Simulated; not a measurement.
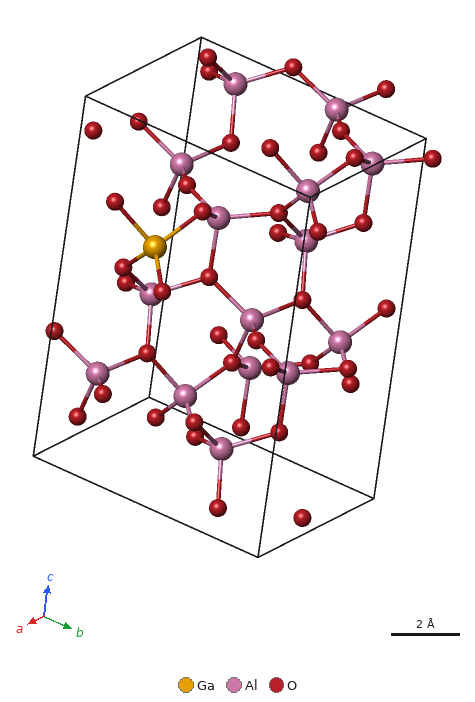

**Figure 1.** The structure as given in the input (ball-and-stick view of the cell of the calculation, seen slightly off an axis; bonded neighbours outside the cell are drawn too). An atom can appear more than once, as a periodic image.

**Single-point calculation of Al$_{15}$GaO$_{24}$ (charge −1) (part 1 of 2)**

Al$_{15}$GaO$_{24}$ (defect cell, 40 atoms in the cell, total charge −1), computed with DFT PBE, scalar-relativistic, plane waves, PAW, spin-polarised.

The structure derives from a Materials Project entry.

**Log**
```
Engine: dft, x86_64-unknown-linux-gnu
Pseudopotentials: kind: paw
Pseudopotential: Ga, paw, valence charge 13, recommended cutoff 420 eV (normal), Ga.paw
Pseudopotential: Al, paw, valence charge 3, recommended cutoff 420 eV (normal), Al.paw
Pseudopotential: O, paw, valence charge 6, recommended cutoff 420 eV (normal), O.paw
Functional definition: PBE
  parameter kappa = 0.804
  parameter beta = 0.06672455060314922
  exchange = pbe_x(kappa = kappa, mu = beta*pi^2/3)
  correlation = pbe_c(beta = beta)
Crystal: 40 atoms, lattice volume = 524.296 Å³
Basis set: ecut = 420 eV, 10237 PW (Γ), exchange–correlation on 100×100×144 points (8 copies of the dense FFT grid, shifted against one another)
Bands: 142, of which v1, the nominal top of the filled ones, is band 102 counted from 1 (101 counted from 0)
Symmetry: 1 space group operations
Space group: P1 (ITA 1), of the structure as read, at distance tolerance 8.1e-5 Å
Magnetic group: BNS 1.1 (UNI 1), of the structure as read, at distance tolerance 8.1e-5 Å
k-points: 8
Non-local potential: Ga, projectors of the file, l = 0: 2, l = 1: 2, l = 2: 3, l = 3: 1
Non-local potential: Al, projectors of the file, l = 0: 2, l = 1: 2, l = 2: 1
Non-local potential: O, projectors of the file, l = 0: 2, l = 1: 2, l = 2: 1
PAW form: soft (Blöchl's): semilocal exchange-correlation on the pseudo side does not see the compensation charge
PAW one-centre angular grid: Ga, 590 points (default); XC on 64 Gauss nodes
PAW one-centre angular grid: Al, 110 points (default); XC on 64 Gauss nodes
PAW one-centre angular grid: O, 110 points (default); XC on 64 Gauss nodes
Initial density: superposition of atomic densities (chi_scale 0.1, normalization cell, long waves kept (reshape's long-wave potential 0.45 eV rms))
Starting moments: Σ|m| = 1 μB on 5 of 40 sites
Initial wavefunctions: pseudopotential atomic-orbital guess
Functional: x = pbe(κ = 0.804, μ = 0.2195149727645171), c = pbe(β = 0.06672455060314922)
SCF iter   1: F=—  HF=-25531.004281 eV  |F-HF|=—  |Δ(HF+E_count)|=         —  Δρ=5.82e-2 (↑5.34e-2 ↓5.82e-2)  dr2=6.99e1  dr2_m=1.73e-1  M=0.447 μB ∫|m|=0.480 μB  β_m=0.30  ethr=3.10e-3  ⟨swp⟩=6.0  Hψ=9627  notcnv=0  defer=144
preconditioner: auto → Resta (q_TF=auto, 2.329 Å⁻¹)  ε∞=3.3  [insulator: Δε(μ)=0.084 eV  Ē_g=12.818 eV  σ=0.050 eV  W_gap=0.76  n_scr=110 (ndim 8)  ℏωp=19.5 eV  f_vac=0.029  D(μ)=2.85/eV (n_scr^D=10)  ε∞_Penn≈3.3]
spin=Collinear: Resta preconditioning applied to the charge; magnetization (m = ρ↑ − ρ↓) channel mixes plain (no charge-response kernel on spin).
SCF iter   2: F=—  HF=-25515.310128 eV  |F-HF|=—  |Δ(HF+E_count)|=    1.57e1  Δρ=2.80e-2 (↑2.45e-2 ↓2.80e-2)  dr2=1.63e1  dr2_m=8.90e-2  M=0.413 μB ∫|m|=0.438 μB  β_m=0.30  ethr=3.10e-3  ⟨swp⟩=2.6  Hψ=4355  notcnv=0  defer=568
SCF iter   3: F=—  HF=-25511.568130 eV  |F-HF|=—  |Δ(HF+E_count)|=    3.74e0  Δρ=1.56e-2 (↑1.54e-2 ↓1.56e-2)  dr2=2.42e0  dr2_m=5.60e-2  M=0.235 μB ∫|m|=0.258 μB  β_m=0.30  ethr=3.10e-3  ⟨swp⟩=3.3  Hψ=3452  notcnv=0  defer=565
SCF iter   4: F=—  HF=-25511.254546 eV  |F-HF|=—  |Δ(HF+E_count)|=   3.14e-1  Δρ=4.04e-3 (↑3.58e-3 ↓4.04e-3)  dr2=1.44e-1  dr2_m=3.06e-2  M=0.213 μB ∫|m|=0.233 μB  β_m=0.30  ethr=1.19e-3  ⟨swp⟩=2.4  Hψ=3916  notcnv=0  defer=557
SCF iter   5: F=—  HF=-25511.314067 eV  |F-HF|=—  |Δ(HF+E_count)|=   5.95e-2  Δρ=2.57e-3 (↑2.57e-3 ↓2.24e-3)  dr2=2.92e-2  dr2_m=1.69e-2  M=0.192 μB ∫|m|=0.209 μB  β_m=0.30  ethr=7.11e-5  ⟨swp⟩=2.1  Hψ=3048  notcnv=0  defer=557
SCF iter   6: F=—  HF=-25511.341609 eV  |F-HF|=—  |Δ(HF+E_count)|=   2.75e-2  Δρ=1.88e-3 (↑1.88e-3 ↓1.39e-3)  dr2=9.65e-3  dr2_m=9.33e-3  M=0.175 μB ∫|m|=0.189 μB  β_m=0.30  ethr=1.44e-5  ⟨swp⟩=2.0  Hψ=3040  notcnv=0  defer=557
SCF iter   7: F=—  HF=-25511.354312 eV  |F-HF|=—  |Δ(HF+E_count)|=   1.27e-2  Δρ=1.08e-3 (↑1.03e-3 ↓1.08e-3)  dr2=8.61e-4  dr2_m=5.18e-3  M=0.159 μB ∫|m|=0.172 μB  β_m=0.30  ethr=4.75e-6  ⟨swp⟩=2.0  Hψ=3070  notcnv=0  defer=557
Mixer restart at iter 7: flushing history
spin-set hold released at iteration 7 (site moments contracting): the magnetisation degrees of freedom join the quasi-Newton model from the next iteration; the mixer history was flushed
SCF iter   8: F=—  HF=-25511.355468 eV  |F-HF|=—  |Δ(HF+E_count)|=   1.16e-3  Δρ=8.13e-4 (↑7.86e-4 ↓8.13e-4)  dr2=4.80e-4  dr2_m=3.00e-3  M=0.145 μB ∫|m|=0.156 μB  β_m=0.65  ethr=4.24e-7  ⟨swp⟩=2.0  Hψ=2782  notcnv=0  defer=557
SCF iter   9: F=—  HF=-25511.357509 eV  |F-HF|=—  |Δ(HF+E_count)|=   2.04e-3  Δρ=1.79e-4 (↑1.33e-4 ↓1.79e-4)  dr2=1.02e-4  dr2_m=9.57e-5  M=0.083 μB ∫|m|=0.090 μB  β_m=0.73  ethr=2.36e-7  ⟨swp⟩=2.3  Hψ=3339  notcnv=0  defer=557
SCF iter  10: F=—  HF=-25511.357624 eV  |F-HF|=—  |Δ(HF+E_count)|=   1.15e-4  Δρ=1.13e-4 (↑1.13e-4 ↓8.31e-5)  dr2=4.12e-5  dr2_m=3.66e-5  M=0.064 μB ∫|m|=0.070 μB  β_m=0.85  ethr=5.02e-8  ⟨swp⟩=2.2  Hψ=3159  notcnv=0  defer=557
SCF iter  11: F=—  HF=-25511.357912 eV  |F-HF|=—  |Δ(HF+E_count)|=   2.88e-4  Δρ=5.45e-5 (↑5.45e-5 ↓4.76e-5)  dr2=1.10e-5  dr2_m=8.99e-6  M=0.038 μB ∫|m|=0.042 μB  β_m=0.90  ethr=2.03e-8  ⟨swp⟩=2.1  Hψ=3860  notcnv=0  defer=557
SCF iter  12: F=—  HF=-25511.357938 eV  |F-HF|=—  |Δ(HF+E_count)|=   2.57e-5  Δρ=3.37e-5 (↑3.01e-5 ↓3.37e-5)  dr2=5.81e-6  dr2_m=2.98e-6  M=0.023 μB ∫|m|=0.025 μB  β_m=0.87  ethr=5.40e-9  ⟨swp⟩=2.4  Hψ=3351  notcnv=0  defer=557
SCF iter  13: F=—  HF=-25511.357948 eV  |F-HF|=—  |Δ(HF+E_count)|=   1.02e-5  Δρ=1.35e-5 (↑1.35e-5 ↓1.18e-5)  dr2=3.91e-7  dr2_m=6.86e-7  M=0.011 μB ∫|m|=0.012 μB  β_m=0.94  ethr=2.86e-9  ⟨swp⟩=2.2  Hψ=3339  notcnv=0  defer=557
SCF iter  14: F=—  HF=-25511.357952 eV  |F-HF|=—  |Δ(HF+E_count)|=   3.90e-6  Δρ=6.51e-6 (↑6.51e-6 ↓6.23e-6)  dr2=5.83e-7  dr2_m=3.64e-8  M=0.003 μB ∫|m|=0.003 μB  β_m=0.83  ethr=4.93e-11  ⟨swp⟩=17.8  Hψ=15492  notcnv=0
SCF iter  15: F=—  HF=-25511.357952 eV  |F-HF|=—  |Δ(HF+E_count)|=   1.42e-7  Δρ=2.32e-6 (↑2.08e-6 ↓2.32e-6)  dr2=9.50e-8  dr2_m=1.43e-9  M=0.000 μB ∫|m|=0.000 μB  β_m=0.83  ethr=4.93e-11  ⟨swp⟩=3.0  Hψ=8394  notcnv=0
SCF iter  16: F=—  HF=-25511.357952 eV  |F-HF|=—  |Δ(HF+E_count)|=   3.59e-8  Δρ=6.14e-7 (↑4.69e-7 ↓6.14e-7)  dr2=7.75e-9  dr2_m=3.08e-10  M=-0.000 μB ∫|m|=0.000 μB  β_m=0.92  ethr=4.68e-11  ⟨swp⟩=3.5  Hψ=5797  notcnv=0
SCF iter  17: F=-25511.357952 eV  HF=-25511.357952 eV  |F-HF|=8.88e-10  |Δ(HF+E_count)|=   9.17e-9  Δρ=3.11e-7 (↑3.11e-7 ↓2.64e-7)  dr2=1.37e-9  dr2_m=1.29e-11  M=-0.000 μB ∫|m|=0.000 μB  ethr=3.82e-12  ⟨swp⟩=3.1  Hψ=4690  notcnv=0
SCF 1 converged in 17 iterations: F = -25511.357952 eV  dr2 = 1.37e-9
  greatest PAW one-centre occupation: 0.996 electrons in one spin orbital (limit 2), on the Ga atom at site 0 (counted from 0), in its partial waves of l = 2
```

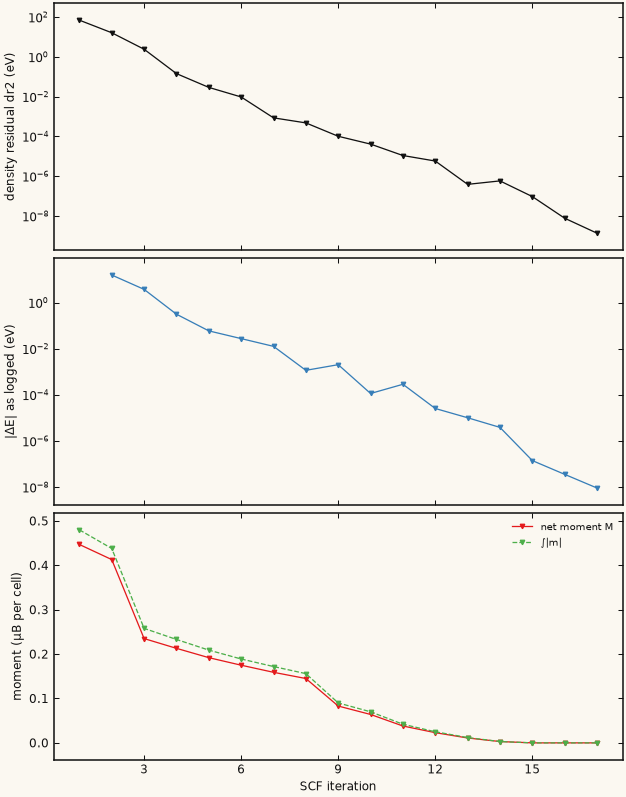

**Figure 2.** Convergence of the self-consistent field: density residual dr2, size of the energy change and magnetic moment against the SCF iteration. The residual falls almost steadily, with no more than small rises. The net moment goes from 0.4 to 0.0 μB per cell, and ∫|m| falls to zero.

```
WARN: the starting moments were not kept: the SCF closed with an absolute magnetisation of 1.7e-5 μB, where they sum to 1 μB in size (5 sites). That is at most 0.1 of that sum. Measured as dr2_m measures the in/out step, that magnetisation stands 8.5e-12 eV from none, at or under the dr2_threshold of 1.0e-7 eV: it is no larger than a step whose dr2_m would equal this threshold. The system may hold no moment; this SCF shows only that its start led to no more than that. To try another start: raise the starting moments (crystal.atoms[].spin, magnetization.per_species, magnetization.initial_magnetization, or on a non-collinear deck that types none of these the spinor_matrix: blocks that start its atoms; where the total moment is fixed, keep their sum and leave initial_magnetization as it is; typed ones take the place of any that the run laid by itself, positive ones on a crystal's lanthanoids without a Hubbard term where scf.initial_density.shell_occupations: [] is typed) or, if the notice of its spin-set hold's release reads "site moments contracting" or "site moments show no strong build", lengthen the hold (scf.mixing.spin_hold: { on: { confirm: 4 } }). Each may lead to a state that holds a moment. A second SCF, from the converged charge density, with the starting moments and any scf.initial_density.shell_occupations laid on it anew, would have followed, and was not run: the deck does not ask for one (magnetization.retry_lost_moments is false, the default). To let it run, set magnetization.retry_lost_moments: true and run the deck again, where that key's refused combinations let it; where memory then withholds it, that run's warning says so.
SCF converged after 17 iterations
Magnetization: -0.0000 μB (101.5000 up, 101.5000 down)
Absolute magnetization: 0.0000 μB (∫|ρ↑−ρ↓|, with the PAW one-centre terms)
Spin contamination: 0.0000 ħ² per cell (⟨S²⟩ above its minimum at these occupations)
Per-site moments (μB) at R_I (Å): [(-4.7035035966324e-7, 0.7256812298048636), (-1.6174679319919352e-8, 0.6967703504590234), (-1.084861902898592e-8, 0.6961738866943321), (-1.0832752440133889e-8, 0.6965122044334497), (-6.181399652303637e-8, 0.6999393991266565), (-2.3157225833541727e-8, 0.6966601064733654), (-4.355558315074643e-8, 0.6964757086691284), (-4.23564721288795e-8, 0.6966446806914871), (-5.613491737313961e-8, 0.6966206886724933), (-3.6183759129526773e-9, 0.6959666092682109), (-4.040168886159327e-8, 0.6960547569967583), (-1.6535352684157506e-8, 0.6963011545286342), (-9.872729106029185e-9, 0.6966437213397729), (-4.1934852376374395e-8, 0.6963984693325739), (-4.615803030688405e-8, 0.6957596503269593), (-2.2108319202912047e-8, 0.6958760897364098), (-1.171621652360238e-7, 0.6957596503269593), (-2.5871441642319082e-8, 0.6958760897364098), (-1.3714103448098857e-7, 0.6959666092682109), (-4.904203173532023e-8, 0.6966206886724933), (-2.158877326963263e-8, 0.7379302469375839), (-8.02080257978178e-8, 0.740016825900781), (-1.6713653923346122e-7, 0.7397494129471526), (-8.169657798631697e-8, 0.7391830371153595), (-2.314294998111517e-7, 0.7359725998910037), (-8.461773396625327e-8, 0.7377659293345871), (-1.7837875784839395e-7, 0.7403881764951795), (-1.0709552945247795e-7, 0.7396040244026935), (-1.286176232814172e-7, 0.7382670140190891), (-2.1200158809323788e-7, 0.7388889606493322), (8.608225949190948e-9, 0.7349216386204426), (-8.647085453511346e-8, 0.7390686671581543), (-1.2144512933442854e-7, 0.7387403709146679), (3.130498793575844e-8, 0.7355591227810113), (-2.1546614717416361e-7, 0.7390491454470882), (-6.800661135881999e-8, 0.7388245836795542), (-1.3115803751058748e-7, 0.6965122044334497), (-8.597779558402759e-8, 0.6961738866943321), (1.51021029715036e-7, 0.6999393991266565), (-5.313819265459961e-8, 0.6966601064733654)]
Free energy (F): -25511.357952 eV
Harris-Foulkes:  -25511.357952 eV  (|F-HF|=8.88e-10)
Internal energy: -25511.347530 eV  (E = F + TS)
E sigma→0 (E₀):  -25511.352741 eV
Entropy (-TS):   -0.010423 eV (-0.261 meV/atom)
Fermi energy:    8.158104 eV
--- Per-component energies (eV) ---
  E_band       = -756.009162
  E_kinetic    = 4781.896504
  E_local      = -14442.179161  (includes V_loc(G=0)·N_el)
  E_nonlocal   = 1737.092172
  E_hartree    = 5658.402003
  E_xc         = -2466.927963
  E_vxc        = -2791.374346  (∫ρ·V_xc dr)
  E_paw        = -12821.719520  (= ΣΔE_a)
  E_vpaw       = -1358.310573  (= ΣTr[D̂ρ^β])
  E_aug_tail   = 0.060449  (compensation charges beyond the density's cutoff)
  E_ewald      = -7957.972014
  E_smearing   = -0.010423  (= −TS)
  E_closure    = -0.000000  (closes the sum)
  E_deformation_potential = -12.237531  (in the stress; not in F)
  Σ components = -25511.357952   (vs F -25511.357952, Δ=0.00e0)
--- Forces (eV/Å), atoms counted from 1 ---
  atom   1  Ga     0.06760331    -0.02973275    -0.06220994
  atom   2  Al    -0.01622469    -0.01397623     0.00579721
  atom   3  Al     0.00619941     0.02760303    -0.02995960
  atom   4  Al    -0.02353717    -0.00766032     0.10434896
  atom   5  Al    -0.20215188    -0.03204210     0.04850561
  atom   6  Al     0.03060580    -0.02570078     0.01010297
  atom   7  Al     0.04530596     0.16480871     0.03513148
  atom   8  Al     0.09875334    -0.14301494     0.04309742
  atom   9  Al    -0.01344216    -0.18218231     0.12124976
  atom  10  Al    -0.02495165     0.06139853    -0.01091853
  atom  11  Al    -0.00124560    -0.04744467    -0.15980120
  atom  12  Al    -0.01516202     0.05162118    -0.03786736
  atom  13  Al    -0.05164543    -0.05496145     0.00857608
  atom  14  Al     0.04548347     0.00560415    -0.16826458
  atom  15  Al     0.06574368     0.08075581     0.05216704
  atom  16  Al     0.00072555    -0.02902752    -0.00038283
  atom  17  O     -0.04400420     0.05726970     0.07389361
  atom  18  O      0.00304556     0.03155875     0.03946854
  atom  19  O     -0.03039104     0.02222518     0.05265144
  atom  20  O      0.07242004     0.12212888    -0.02527018
  atom  21  O     -0.16520437     0.08798032    -0.54127828
  atom  22  O      0.01357648    -0.00697246    -0.01017716
  atom  23  O     -0.00693005    -0.00448999     0.09205690
  atom  24  O      0.02618796    -0.00047086    -0.01765622
  atom  25  O      0.04420485     0.04227874    -0.01147876
  atom  26  O     -0.01054718    -0.03482405     0.06249621
  atom  27  O     -0.00902937    -0.10246939    -0.04125884
  atom  28  O     -0.04426383     0.09104760    -0.03536246
  atom  29  O     -0.00248681     0.06936424    -0.11501229
  atom  30  O      0.12074600    -0.03256446     0.00481892
  atom  31  O     -0.14891967     0.39425497     0.19531470
  atom  32  O      0.02978549    -0.06910206    -0.00768491
  atom  33  O     -0.00495406     0.08851782    -0.01763973
  atom  34  O     -0.31250743    -0.26454902     0.21273801
  atom  35  O      0.06457794     0.02693996    -0.08898182
  atom  36  O     -0.01815283     0.02512727    -0.00477084
  atom  37  O     -0.03745066    -0.03324316    -0.01437735
  atom  38  O     -0.05340191    -0.09742371     0.00980930
  atom  39  O      0.51064803    -0.20022446     0.20629604
  atom  40  O     -0.00890090    -0.03828883     0.02184437
  max |Σ_I F_I| component: 1.19e-4 eV/Å
--- Band table (eV; the first three rows and the last of 16) ---
```

Timing: the run behind this (40 atoms in its input) took 4 min of wall time on 4 threads of Intel Xeon Platinum 8259CL (Skylake/Cascade Lake), with a peak memory of 2.2 GiB. Launch command: `dft run input.yaml --threads 4 --pin off --max-ram 10240MiB --backend cpu --events-out ev --progress --plain --runs-dir out`. The host was shared, so the time is rough. The program was a development build.
